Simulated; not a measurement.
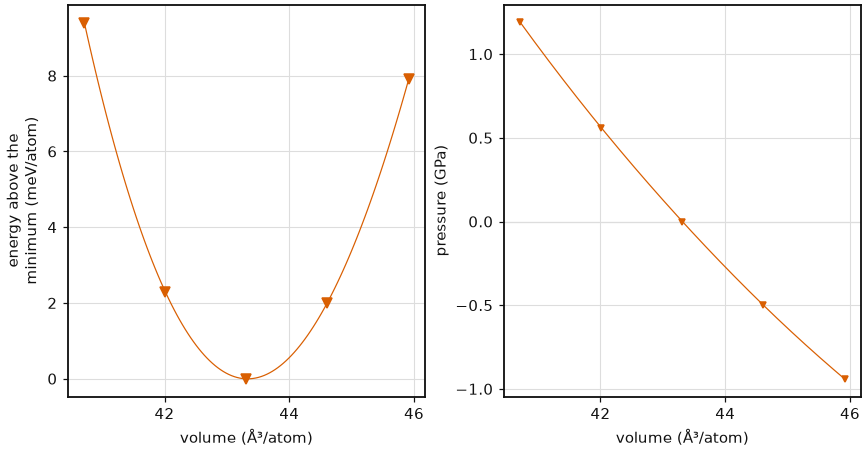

The picture above shows the energy above the minimum and pressure against volume for Ca, space group I4/mmm (No. 139).

The given structure:
```
CELL_PARAMETERS angstrom
-2.21563 2.21563 2.20579
2.21563 -2.21563 2.20579
2.21563 2.21563 -2.20579
ATOMIC_POSITIONS crystal
Ca 0.50000 0.50000 0.00000
```

Calculation: third-order Birch-Murnaghan fit to density functional energies at scaled volumes of the given relaxed cell, shape and atoms relaxed at each volume (as far as symmetry leaves them free); energies count from the fitted minimum; plane waves with PAW datasets, Γ-centred k mesh. Level: r2SCAN, no spin polarisation.

```
       setting     value
   wave cutoff    500 eV
        k mesh  14×14×14
   occupations  Gaussian
smearing width    0.1 eV
```

Q: Give the fitted equation-of-state parameters.

A: A third-order Birch–Murnaghan fit gives V0 = 43.33 Å³/atom, B0 = 17.7 GPa.

Q: How does the pressure vary with volume?

A: It falls from 1.19 GPa at volume 40.714 Å³/atom to −0.94 GPa at 45.912 Å³/atom, and changes sign near 43.3 Å³/atom.

The computed values:

| volume (Å³/atom) | energy above the minimum (meV/atom) | pressure (GPa) |
| --- | --- | --- |
| 40.714 | 9.4 | 1.19 |
| 42.014 | 2.3 | 0.56 |
| 43.313 | 0.0 | 0.00 |
| 44.612 | 2.0 | −0.50 |
| 45.912 | 7.9 | −0.94 |

Wall time of the runs, where recorded: r2SCAN fixed-volume relaxation (4 runs), 25 to 28 s each; r2SCAN cell relaxation, 49 s. They ran on one thread of Arm Neoverse V1. Launch command: `dft run input.yaml --threads 1 --pin off --max-ram 2560MiB --backend cpu --events-out ev --progress --plain --runs-dir out`. This isn't a like-for-like benchmark. The hosts were shared with other jobs. The program was a development build.
